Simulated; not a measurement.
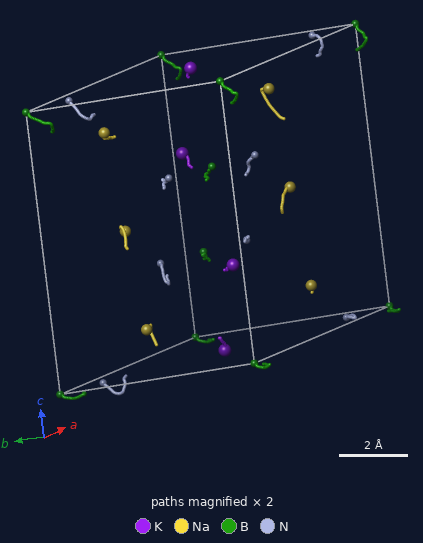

Molecular dynamics of an 18-atom cell of KNa2BN2 (set up in I4/mmm), 66 fs long. Dots mark each atom's position at evenly spaced times, in the colour of its element; spheres stand at the starting positions. The excursions are magnified 2 times. Seen from a free direction in the simulation cell.

Computed with DFT PBEsol, scalar-relativistic, plane waves, PAW. Set-up: plane-wave cutoff 420 eV; k-point mesh 2 × 2 × 2; Fermi-Dirac smearing 0.0388 eV; volume 1.01 times that of the reference crystal; Langevin thermostat and barostat (NPT); set temperature 450 K; time step 1.5 fs; friction 0.02 per fs; target pressure 2 GPa.

Q: How do the atoms move?

A: Root-mean-square distances from the starting positions over the second half, with the common drift of all atoms taken out: N 0.20 Å, B 0.18 Å, Na 0.17 Å, K 0.16 Å. The run lasts only 66 fs, too short to tell vibration from diffusion.

Cost: 2.9 min on 4 threads of Arm Neoverse N1 (shared host), peak memory 0.82 GiB.
